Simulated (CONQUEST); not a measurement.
## Run report: ZnO, single-point calculation at one volume of an equation of state

The run: single-point calculation at one volume of an equation of state of ZnO (P6₃mc, 8 atoms in the cell). Method and program: Kohn-Sham DFT of a periodic cell, LDA, PseudoDojo NC LDA, no spin polarisation (CONQUEST 1.3).

The structure derives from an entry of the Crystallography Open Database. It belongs to a series of runs on one base structure; here: volume scaled by 1.0.

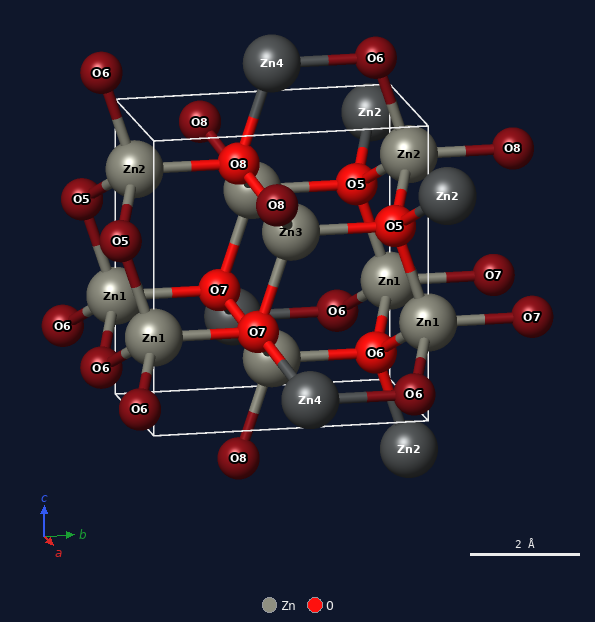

*The input geometry (ball-and-stick view of the cell of the calculation, seen slightly off an axis; neighbours outside the cell are drawn fainter; atoms are numbered from 1 in the order of the input).*

Near neighbours in the crystal (not all of them lie inside the picture): Zn has 4 O at 1.97 to 1.98 Å; O has 4 Zn at 1.97 to 1.98 Å.

Input file:
```
IO.Title ZnO
IO.Coordinates coords.dat
IO.FractionalAtomicCoords T
IO.Iprint 2
IO.Iprint_init 1
General.NumberOfSpecies 2
General.PseudopotentialType hamann
AtomMove.TypeOfRun static
AtomMove.FullStress T
Grid.PointsAlongX 36
Grid.PointsAlongY 60
Grid.PointsAlongZ 60
DM.SolutionMethod diagon
Diag.MPMesh T
Diag.GammaCentred T
Diag.MPMeshX 8
Diag.MPMeshY 5
Diag.MPMeshZ 5
Diag.kT 0.00183747
minE.SCTolerance 1e-6
SC.MaxIters 100
IO.AtomChargeOutput T
%block ChemicalSpeciesLabel
1 65.390 Zn
2 16.000 O
%endblock
```

Command:
```bash
Conquest
```

Output:
```
Simulation cell dimensions:     6.1403 a0 x     9.8374 a0 x    10.6353 a0

      Atomic coordinates (a0)
         Atom         X         Y         Z  Species
            1    0.0000    0.0000    3.5451        1
            2    3.0702    0.0000    8.8628        1
            3    0.0000    4.9187    7.0902        1
            4    3.0702    4.9187    1.7726        1
            5    0.0000    8.6471    7.0902        2
            6    3.0702    8.6471    1.7726        2
            7    0.0000    3.7285    3.5451        2
            8    3.0702    3.7285    8.8628        2

         Monkhorst-Pack mesh:   8 x   5 x   5 gamma-centred
        This calculation includes non-local pseudopotentials,
         with a maximum core radius of      6.17873674

    Job title: ZnO
    Job to be run: static calculation

    Ground state search:
      Support functions represented with PAO basis
      1:1 PAO to SF mapping
      Non-spin-polarised electrons
      Solving for the K matrix using diagonalisation
      Using Fermi-Dirac smearing

    Integration grid size:     36 x   60 x   60

    Integration grid spacing:  0.171 a0 x 0.164 a0 x 0.177 a0

    Number of species:  2
    --------------------------------------------------------
    |   #  mass (au)  Charge (e)  SF Rad (a0)  NSF  Label  |
    --------------------------------------------------------
    |   1     65.390      20.000        6.381   19  Zn     |
    |   2     16.000       6.000        5.140   13  O      |
    --------------------------------------------------------
          SCF tolerance:                 0.00000100
          SCF iterations:               100

    LibXC version:  6. 2. 2
    Using the LDA functional Slater exchange
    Using the LDA functional Perdew & Wang

           radial cut-off to be used is taken to be max PAO cut-off radius for this species:    6.178737

           greatest ang. mom. for making density from PAOs:  2

           radial cut-off to be used is taken to be max PAO cut-off radius for this species:    4.856058

           greatest ang. mom. for making density from PAOs:  2
    Minimum blocs/proc is     2025. Maximum blocs/proc is     2025
    set_atom_dens: In set_atomic_density, electrons :     104.000000000000
 matrix_size & matrix_size_padH =          128         128

    Screened ion int: energy:    -774.201155294139 Ha

    new_SC_potl: Starting.  Tolerance:  0.10000E-05

    PulayMixSC: Starting Pulay mixing, A_up =  0.500 A_dn =  0.500
    PulayMixSC: Spin non-polarised calculation.
          Harris-Foulkes Energy            :      -901.929897626732554 Ha
          (TS=0 as O(N) or entropic contribution is negligible)
          DFT Total Energy                 :      -901.400496398135260 Ha
          Total number of electrons        :       103.999999999997357
    PulayMixSC: Pulay iteration     1 residual:              0.32520E-02
          Harris-Foulkes Energy            :      -901.806294235208497 Ha
          GroundState Energy (E-(1/2)TS)   :      -901.806305233611965 Ha
          Free Energy (E-TS)               :      -901.806316232015320 Ha
          DFT Total Energy                 :      -901.623711636460826 Ha
          Total number of electrons        :       104.000006228234753
    PulayMixSC: Pulay iteration     2 residual:              0.25069E-02
          Harris-Foulkes Energy            :      -901.750183571135040 Ha
          GroundState Energy (E-(1/2)TS)   :      -901.750183631846198 Ha
          Free Energy (E-TS)               :      -901.750183692557471 Ha
          DFT Total Energy                 :      -901.747581681494125 Ha
          Total number of electrons        :       104.000006015888758
    PulayMixSC: Pulay iteration     3 residual:              0.58345E-03
          Harris-Foulkes Energy            :      -901.748236675803355 Ha
          GroundState Energy (E-(1/2)TS)   :      -901.748236756879237 Ha
          Free Energy (E-TS)               :      -901.748236837955119 Ha
          DFT Total Energy                 :      -901.748077743650583 Ha
          Total number of electrons        :       104.000008625242756
    PulayMixSC: Pulay iteration     4 residual:              0.52605E-04
          Harris-Foulkes Energy            :      -901.748182498682581 Ha
          GroundState Energy (E-(1/2)TS)   :      -901.748182555315225 Ha
          Free Energy (E-TS)               :      -901.748182611947755 Ha
          DFT Total Energy                 :      -901.748180765484221 Ha
          Total number of electrons        :       104.000007067876751
    PulayMixSC: Pulay iteration     5 residual:              0.91644E-05
          Harris-Foulkes Energy            :      -901.748182073245971 Ha
          GroundState Energy (E-(1/2)TS)   :      -901.748182131557769 Ha
          Free Energy (E-TS)               :      -901.748182189869681 Ha
          DFT Total Energy                 :      -901.748181780937784 Ha
          Total number of electrons        :       104.000007848446288
    PulayMixSC: Pulay iteration     6 residual:              0.25374E-05
          Harris-Foulkes Energy            :      -901.748181952775894 Ha
          GroundState Energy (E-(1/2)TS)   :      -901.748182010556889 Ha
          Free Energy (E-TS)               :      -901.748182068337996 Ha
          DFT Total Energy                 :      -901.748181952340929 Ha
          Total number of electrons        :       104.000008098024168
    PulayMixSC: Pulay iteration     7 residual:              0.11121E-06
    PulayMixSC: Reached SCF tolerance of  0.11121E-06 after      7 iterations
      | Number of electrons      =       104.000008
      |* band energy as 2Tr[K.H] =      -143.017750983785504 Ha
      |  screened ion-ion energy =      -774.201155294139426 Ha
      |  Ha correction           =         1.464643968477245 Ha
      |  XC correction           =        14.006095342628358 Ha
      | GS Energy as E-(1/2)TS   =      -901.748182010556889 Ha
      | Free Energy as E-TS      =      -901.748182068337996 Ha
      |* Harris-Foulkes energy   =      -901.748181952775894 Ha
      |* DFT total energy        =      -901.748181952340929 Ha
      |  estimated accuracy      =        -0.000000000434966 Ha

    force: Forces on atoms (Ha/a0)
    force:  Atom   X              Y              Z
    force:     1   0.0000000000  -0.0014865166   0.0001363385
    force:     2   0.0000000000  -0.0014865166   0.0001363385
    force:     3   0.0000000000  -0.0014865166  -0.0001363385
    force:     4   0.0000000000  -0.0014865166  -0.0001363385
    force:     5   0.0000000000   0.0015519040  -0.0000301824
    force:     6   0.0000000000   0.0015519040  -0.0000301824
    force:     7  -0.0000000000   0.0015519040   0.0000301824
    force:     8   0.0000000000   0.0015519040   0.0000301824

    force: Maximum force :        0.00155190(Ha/a0) on atom         8 in y direction
    force: Force Residual:        0.00152277 Ha/a0
    force: Total stress:          3.52265826     0.00000000     0.00000000 GPa
                             0.00000000     2.41202564    -0.00000000
                             0.00000000    -0.00000000     3.80414159
    force: Average pressure:     -3.24627516 GPa

    force: Finished force
    get_E_and_F: Change in energy during last step of electronic optimisation:  0.12047E-06

    BIBLIOGRAPHY: Please consider citing the following references in the conquest.bib file

    CONQUEST:         Bowler2002pt, Miyazaki2004, Nakata2020
    Basis:            Bowler2019
    DM:               Bowler:2006xr
    Pseudopotentials: Hamann2013, Bowler2019
    XC references from LibXC:
      P. A. M. Dirac.,  Math. Proc. Cambridge Philos. Soc. 26, 376 (1930)
```

File coords.dat:
```
    6.1403022146     0.0000000000     0.0000000000
    0.0000000000     9.8373642945     0.0000000000
    0.0000000000     0.0000000000    10.6353154086
8
  0.0000000000   0.0000000000   0.3333333330 1 T T T
  0.5000000000   0.0000000000   0.8333333330 1 T T T
  0.0000000000   0.5000000000   0.6666666670 1 T T T
  0.5000000000   0.5000000000   0.1666666670 1 T T T
  0.0000000000   0.8790100000   0.6666666670 2 T T T
  0.5000000000   0.8790100000   0.1666666670 2 T T T
  0.0000000000   0.3790100000   0.3333333330 2 T T T
  0.5000000000   0.3790100000   0.8333333330 2 T T T
```

Key numbers:

| quantity | value |
| --- | --- |
| outcome | converged |
| space group (tolerance 0.01 Å) | P6₃mc (186) |
| electrons treated | 104 |
| free energy | −24537.8181 eV |
| Fermi energy | −5.777 eV |
| gap on the k-point mesh | 0.83 eV |
| pressure | −3.25 GPa |
| largest force (length of the vector) | 0.080 eV/Å |
| hardware | 1 thread of Intel Xeon @ 2.50GHz (Skylake/Cascade Lake), 64 GiB of memory available, shared host |
| wall time | 2.4 min |
| peak memory | 0.93 GiB |
